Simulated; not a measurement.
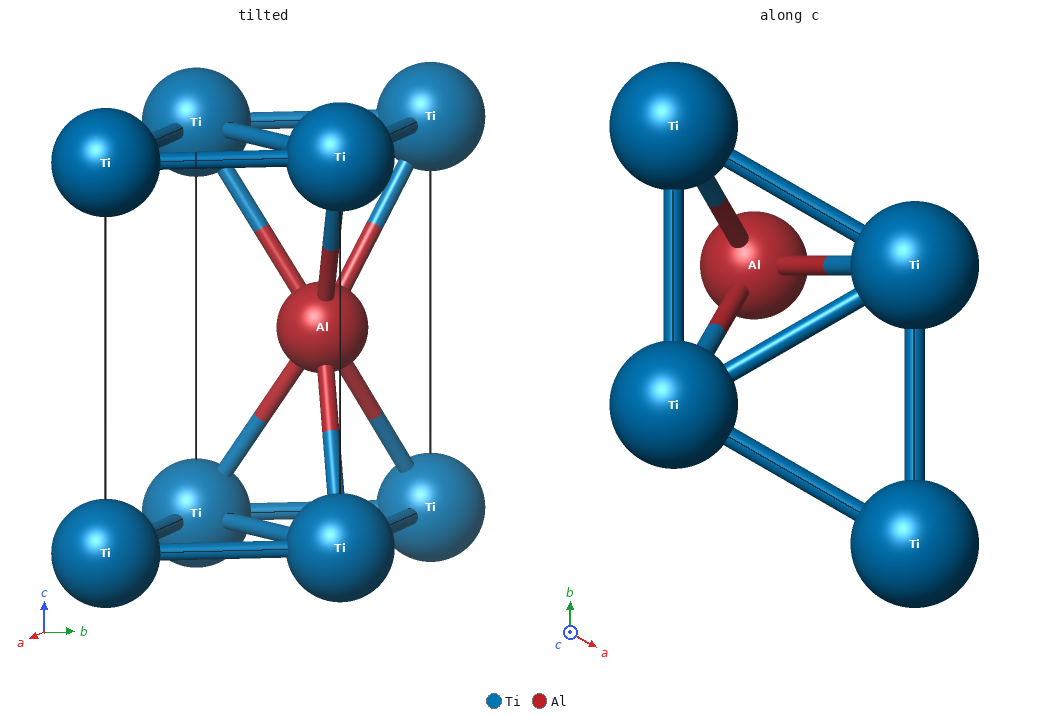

The crystal in a ball-and-stick representation, seen slightly off an axis and along the c axis. The conventional unit cell is drawn as a box.

TiAl, space group P-6m2 (No. 187), a = 2.75 Å, b = 2.75 Å, c = 4.63 Å, α = 90.00°, β = 90.00°, γ = 120.00°.

The numbers come from DFT r2SCAN, scalar-relativistic, plane waves, PAW, using a basis cut at 500 eV, the zone sampled with 24×24×14 points, Gaussian smearing of 0.15 eV, no spin polarisation.

### Is the electronic structure metallic or gapped?

No gap: in this calculation bands cross the Fermi level.

### What is the computed pressure?

The computed pressure is 10.2 GPa (compressed: it would expand). The stress isn't hydrostatic: its largest component is 12.3 GPa in size.

It derives from a structure listed in the Materials Project. The cell was then strained or its atoms displaced on purpose. It went into a calculation with the program.

At this level of theory the run's own cell isn't at rest (compressed, at 10 GPa), so its distances can differ from those at equilibrium, the more so the softer the solid.

The r2SCAN single point behind this (2 atoms in its input) took 15 s of wall time on 2 threads of Intel Xeon Platinum 8259CL (Skylake/Cascade Lake), with a peak memory of 0.7 GiB. The host was shared, so the time is rough. The program was a development build.
